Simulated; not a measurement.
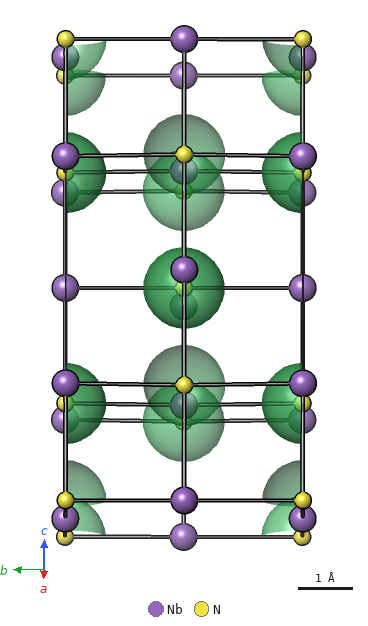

Figure. Nb4N3. Density of the Kohn–Sham states from −16.9 to −14.6 eV about the Fermi level (a separate group of bands (semicore or deep states)), scaled to one electron a cell: green surface at 0.05 1/Å³, in the conventional cell seen at an oblique angle.

Space group I4/mmm; the calculation finds a residual pressure of about −5 GPa at this fixed cell. The cell comes from a database of computed structures, not from a measurement.

Level of theory: DFT PBE, scalar-relativistic, plane waves, PAW.

In a PAW calculation such maps are meaningful between the atoms, not at the nuclei.

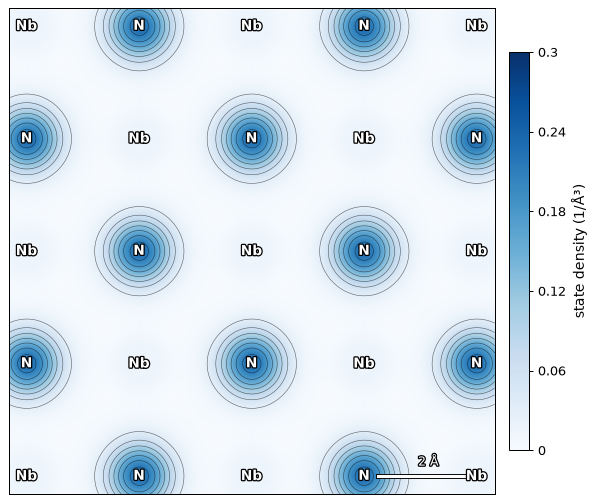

Second picture: a map on the (001) plane of the conventional cell.

Question: What is the character of these states?

Answer: Projected on a minimal set of atomic orbitals (Löwdin), they are N 2s (70 %), Nb 4d (20 %) and Nb 5s (10 %).
In space (atomic cells sized by Bader volumes) the density divides as N about 85 % and Nb about 15 %.
It nearly vanishes midway along the shortest Nb–Nb contact.
The group holds 6 electrons when full, in the cell of the calculation (7 atoms).

The run took 3.3 s on 2 threads of Intel(R) Xeon(R) Platinum 8488C (Sapphire Rapids), with other jobs on the host, peak memory 0.51 GiB.
